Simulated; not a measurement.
# What a change does: single-point calculation on Ta

System: Ta (P1, 8 atoms in the cell).
Method of run A: DFT PBEsol, scalar-relativistic, plane waves, PAW, no spin polarisation.

The structure derives from an entry of the Crystallography Open Database. Text and figures count atoms from 1; the logs count them from 0 in places.

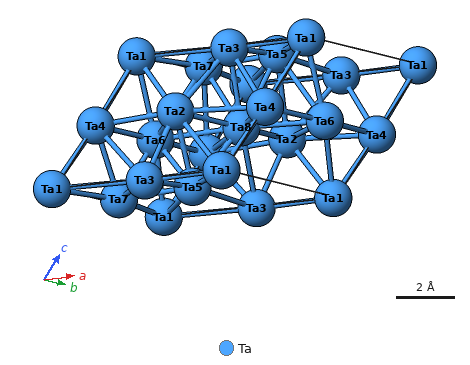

Fig. 1: The structure as given in the input (ball-and-stick view of the cell of the calculation, set on other vectors, seen at an oblique angle; atoms are numbered from 1 in the order of the input). An atom can appear more than once, as a periodic image.

Input file, run A:
```yaml
crystal:
  lattice:
    - [0.0, 4.22, 4.22]
    - [4.22, 0.0, 4.22]
    - [4.22, 4.22, 0.0]
  atoms:
    - { symbol: Ta, position: [0.0187934383, 0.0125180524, 0.0036688176] }
    - { symbol: Ta, position: [0.0084996565, 0.0301482384, 0.5186541479] }
    - { symbol: Ta, position: [0.037469581, 0.4621873414, -0.0032010073] }
    - { symbol: Ta, position: [0.0215557757, 0.515726735, 0.480136723] }
    - { symbol: Ta, position: [0.4552960462, 0.0181372982, 0.0372648653] }
    - { symbol: Ta, position: [0.4965318056, 0.0082627858, 0.4669169602] }
    - { symbol: Ta, position: [0.4820835895, 0.4557499069, 0.0121051044] }
    - { symbol: Ta, position: [0.4797701072, 0.497269642, 0.4844543889] }
basis:
  ecutwfc: 420
kpoints:
  mp_grid: { grid: [10, 10, 10] }
hamiltonian:
  xc: pbesol
scf:
  occupations: { method: gaussian, width: 0.15 }
output:
  forces: true
  stress: true
  eigenvalues: true
```

Launched with:
```bash
dft run input.yaml --threads 2 --pin off --max-ram 5120MiB --backend cpu --events-out ev --progress --plain --runs-dir out
```

Hardware: 2 threads of Intel Xeon (Granite Rapids), 32 GiB of memory available, shared host.

Output, shortened to warnings, some set-up lines, iterations and results (run A):
```
Basis set: ecut = 420 eV, 2891 PW (Γ), exchange–correlation on 80×80×80 points (8 copies of the dense FFT grid, shifted against one another)
Symmetry: 1 space group operations
k-points: 504 of 1000 (time reversal used)
Initial density: superposition of atomic densities (neutral atoms: chi_scale 0, normalization atom), corrected by the library's trained network
[...]
SCF iter   1: F=—  HF=-78447.472230 eV  |F-HF|=—  |Δ(HF+E_count)|=         —  Δρ=7.31e-3  dr2=9.59e-2  ethr=1.77e-3  ⟨swp⟩=5.3  Hψ=122946  notcnv=0
SCF iter   2: F=—  HF=-78447.457623 eV  |F-HF|=—  |Δ(HF+E_count)|=   1.46e-2  Δρ=4.20e-3  dr2=3.62e-2  ethr=9.22e-5  ⟨swp⟩=1.0  Hψ=36798  notcnv=0
SCF iter   3: F=—  HF=-78447.448810 eV  |F-HF|=—  |Δ(HF+E_count)|=   8.81e-3  Δρ=4.98e-4  dr2=3.81e-4  ethr=3.48e-5  ⟨swp⟩=2.0  Hψ=41006  notcnv=0
SCF iter   4: F=—  HF=-78447.448724 eV  |F-HF|=—  |Δ(HF+E_count)|=   8.64e-5  Δρ=1.29e-4  dr2=2.60e-5  ethr=3.67e-7  ⟨swp⟩=2.2  Hψ=45261  notcnv=0
SCF iter   5: F=—  HF=-78447.448719 eV  |F-HF|=—  |Δ(HF+E_count)|=   5.05e-6  Δρ=2.57e-5  dr2=1.28e-6  ethr=2.50e-8  ⟨swp⟩=2.0  Hψ=41149  notcnv=0
SCF iter   6: F=-78447.448718 eV  HF=-78447.448718 eV  |F-HF|=3.76e-8  |Δ(HF+E_count)|=   2.87e-7  Δρ=5.28e-6  dr2=6.58e-8  ethr=9.62e-11  ⟨swp⟩=10.9  Hψ=138969  notcnv=0
SCF 1 converged in 6 iterations: F = -78447.448718 eV  dr2 = 6.58e-8
SCF converged after 6 iterations
Free energy (F): -78447.448718 eV
Harris-Foulkes:  -78447.448718 eV  (|F-HF|=3.76e-8)
Internal energy: -78447.329813 eV  (E = F + TS)
E sigma→0 (E₀):  -78447.389266 eV
Entropy (-TS):   -0.118905 eV (-14.863 meV/atom)
Fermi energy:    17.996341 eV
--- Per-component energies (eV) ---
  E_band       = -938.384239
  E_kinetic    = 2929.536805
  E_local      = -4924.231472  (includes V_loc(G=0)·N_el)
  E_nonlocal   = 141.725689
  E_hartree    = 1731.558033
  E_xc         = -1734.007725
  E_vxc        = -1627.972686  (∫ρ·V_xc dr)
  E_paw        = -66180.364324  (= ΣΔE_a)
  E_vpaw       = -920.556328  (= ΣTr[D̂ρ^β])
  E_aug_tail   = 0.001139  (compensation charges beyond the density's cutoff)
  E_ewald      = -10413.257131
  E_core_change = 1.709172  (= ΣΔE_core)
  E_smearing   = -0.118905  (= −TS)
  E_closure    = 0.000000  (closes the sum)
  Σ components = -78447.448718   (vs F -78447.448718, Δ=0.00e0)
--- Forces (eV/Å), atoms counted from 1 ---
  atom   1  Ta    -0.57097892    -0.46183595    -1.18750838
  atom   2  Ta     0.84659668    -0.48257998    -2.47172709
  atom   3  Ta     2.40617543    -3.40778967     0.22181610
  atom   4  Ta     2.26237082    -1.15715129    -1.02123561
  atom   5  Ta    -4.85431661     1.17399496    -0.41001398
  atom   6  Ta     0.23446728     3.70793254    -0.39994805
  atom   7  Ta    -0.09192992    -0.42423711     4.07035764
  atom   8  Ta    -0.23238936     1.05165815     1.19825682
  max |Σ_I F_I| component: 8.34e-6 eV/Å
--- Stress (GPa, compression-positive) ---
        2.975886      -0.177307       0.548602
       -0.177307       4.876118      -0.372022
        0.548603      -0.372022       1.290383
  P = ⅓ Tr σ = 3.0475 GPa (30.475 kbar)
```

For run B the input was changed thus:
```diff
-    - { symbol: Ta, position: [0.0187934383, 0.0125180524, 0.0036688176] }
-    - { symbol: Ta, position: [0.0084996565, 0.0301482384, 0.5186541479] }
-    - { symbol: Ta, position: [0.037469581, 0.4621873414, -0.0032010073] }
-    - { symbol: Ta, position: [0.0215557757, 0.515726735, 0.480136723] }
-    - { symbol: Ta, position: [0.4552960462, 0.0181372982, 0.0372648653] }
-    - { symbol: Ta, position: [0.4965318056, 0.0082627858, 0.4669169602] }
-    - { symbol: Ta, position: [0.4820835895, 0.4557499069, 0.0121051044] }
-    - { symbol: Ta, position: [0.4797701072, 0.497269642, 0.4844543889] }
+    - { symbol: Ta, position: [0.0038176462, -0.0088249093, 0.0079898904] }
+    - { symbol: Ta, position: [-0.0011861188, -0.0061064577, 0.5068247062] }
+    - { symbol: Ta, position: [-0.0034915672, 0.5098013313, -0.0075589242] }
+    - { symbol: Ta, position: [0.0070555332, 0.497452319, 0.4947957396] }
+    - { symbol: Ta, position: [0.5013216301, -5.34111e-05, 0.0001869106] }
+    - { symbol: Ta, position: [0.4920445248, 0.0012900657, 0.4941418445] }
+    - { symbol: Ta, position: [0.504792787, 0.5011633218, -0.0009703468] }
+    - { symbol: Ta, position: [0.4956455645, 0.5052777403, 0.5045901796] }
```

What does this change do to the results?

With the same functional and potentials, run B lies 289.0 meV per atom lower. The pressure goes from 3.05 to −5.64 GPa. The largest force goes from 5.011 to 0.676 eV/Å. The number of SCF iterations is the same.

Output, shortened to warnings, some set-up lines, iterations and results (run B):
```
Basis set: ecut = 420 eV, 2891 PW (Γ), exchange–correlation on 80×80×80 points (8 copies of the dense FFT grid, shifted against one another)
Symmetry: 1 space group operations
k-points: 504 of 1000 (time reversal used)
Initial density: superposition of atomic densities (neutral atoms: chi_scale 0, normalization atom), corrected by the library's trained network
[...]
SCF iter   1: F=—  HF=-78449.762433 eV  |F-HF|=—  |Δ(HF+E_count)|=         —  Δρ=2.91e-3  dr2=8.06e-3  ethr=1.77e-3  ⟨swp⟩=5.2  Hψ=120984  notcnv=0
SCF iter   2: F=—  HF=-78449.760943 eV  |F-HF|=—  |Δ(HF+E_count)|=   1.49e-3  Δρ=1.73e-3  dr2=3.23e-3  ethr=7.75e-6  ⟨swp⟩=2.0  Hψ=60468  notcnv=0
SCF iter   3: F=—  HF=-78449.760858 eV  |F-HF|=—  |Δ(HF+E_count)|=   8.55e-5  Δρ=1.84e-4  dr2=4.89e-5  ethr=3.11e-6  ⟨swp⟩=2.0  Hψ=41054  notcnv=0
SCF iter   4: F=—  HF=-78449.760854 eV  |F-HF|=—  |Δ(HF+E_count)|=   3.11e-6  Δρ=8.21e-5  dr2=7.31e-6  ethr=4.70e-8  ⟨swp⟩=2.0  Hψ=40501  notcnv=0
SCF iter   5: F=—  HF=-78449.760854 eV  |F-HF|=—  |Δ(HF+E_count)|=   3.42e-7  Δρ=2.37e-5  dr2=1.44e-6  ethr=7.03e-9  ⟨swp⟩=2.0  Hψ=40998  notcnv=0
SCF iter   6: F=-78449.760854 eV  HF=-78449.760854 eV  |F-HF|=2.77e-8  |Δ(HF+E_count)|=   2.11e-7  Δρ=4.67e-6  dr2=4.54e-8  ethr=9.62e-11  ⟨swp⟩=8.8  Hψ=130237  notcnv=0
SCF 1 converged in 6 iterations: F = -78449.760854 eV  dr2 = 4.54e-8
SCF converged after 6 iterations
Free energy (F): -78449.760854 eV
Harris-Foulkes:  -78449.760854 eV  (|F-HF|=2.77e-8)
Internal energy: -78449.652373 eV  (E = F + TS)
E sigma→0 (E₀):  -78449.706614 eV
Entropy (-TS):   -0.108480 eV (-13.560 meV/atom)
Fermi energy:    17.960854 eV
--- Per-component energies (eV) ---
  E_band       = -936.018964
  E_kinetic    = 2917.363451
  E_local      = -4600.380699  (includes V_loc(G=0)·N_el)
  E_nonlocal   = 134.882465
  E_hartree    = 1576.813037
  E_xc         = -1731.113627
  E_vxc        = -1624.192581  (∫ρ·V_xc dr)
  E_paw        = -66177.487961  (= ΣΔE_a)
  E_vpaw       = -917.313851  (= ΣTr[D̂ρ^β])
  E_aug_tail   = 0.001224  (compensation charges beyond the density's cutoff)
  E_ewald      = -10571.439435
  E_core_change = 1.709172  (= ΣΔE_core)
  E_smearing   = -0.108480  (= −TS)
  E_closure    = 0.000000  (closes the sum)
  Σ components = -78449.760854   (vs F -78449.760854, Δ=0.00e0)
--- Forces (eV/Å), atoms counted from 1 ---
  atom   1  Ta     0.22783420    -0.34995792     0.28468498
  atom   2  Ta     0.19701343    -0.60536968     0.11599879
  atom   3  Ta    -0.14139843     0.51270115    -0.41800768
  atom   4  Ta     0.09269210     0.05493916    -0.33469125
  atom   5  Ta     0.14072054    -0.30604619     0.08996180
  atom   6  Ta     0.23831556     0.44650916     0.36796325
  atom   7  Ta    -0.21146660     0.14307102    -0.01392478
  atom   8  Ta    -0.54370977     0.10415471    -0.09198530
  max |Σ_I F_I| component: 1.40e-6 eV/Å
--- Stress (GPa, compression-positive) ---
       -5.720513      -0.051880      -0.011322
       -0.051880      -5.528297       0.017968
       -0.011322       0.017968      -5.677647
  P = ⅓ Tr σ = -5.6422 GPa (-56.422 kbar)
```

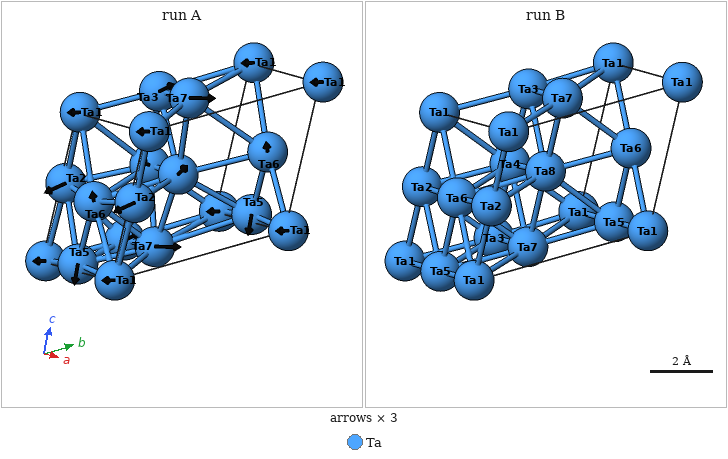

Fig. 2: The two input geometries at one scale (ball-and-stick view of the cell of the calculation, seen slightly off an axis). The black arrows on the first give the shifts of the atoms relative to the cell, with their mean removed, magnified 3 times. Ta7 moves most: 0.32 Å. (The mean shift of all atoms is removed.) The lattice vectors keep their values. Among the contacts that change: Ta3–Ta5 3.402 → 2.940 Å, Ta5–Ta7 3.355 → 2.970 Å, Ta3–Ta7 3.289 → 2.941 Å, Ta1–Ta3 2.720 → 3.029 Å.

The two runs side by side:

```tsv
quantity	run A	run B
outcome	converged	converged
free energy per atom (eV)	−9805.9311	−9806.2201
energy per atom, smearing taken to zero (eV)	−9805.9237	−9806.2133
gap on the mesh (eV)	0.00	0.00
pressure (GPa)	3.05	−5.64
largest force (eV/Å)	5.011	0.676
SCF iterations	6	6
irreducible k-points	504	504
plane waves at Γ	2891	2891
wall time (shared host)	86 s	98 s
```

For both runs: Spin–orbit coupling is left out, which matters for Ta. For run B: The cell is under a tension of 5.6 GPa at this level, so it is not at its volume of zero pressure.
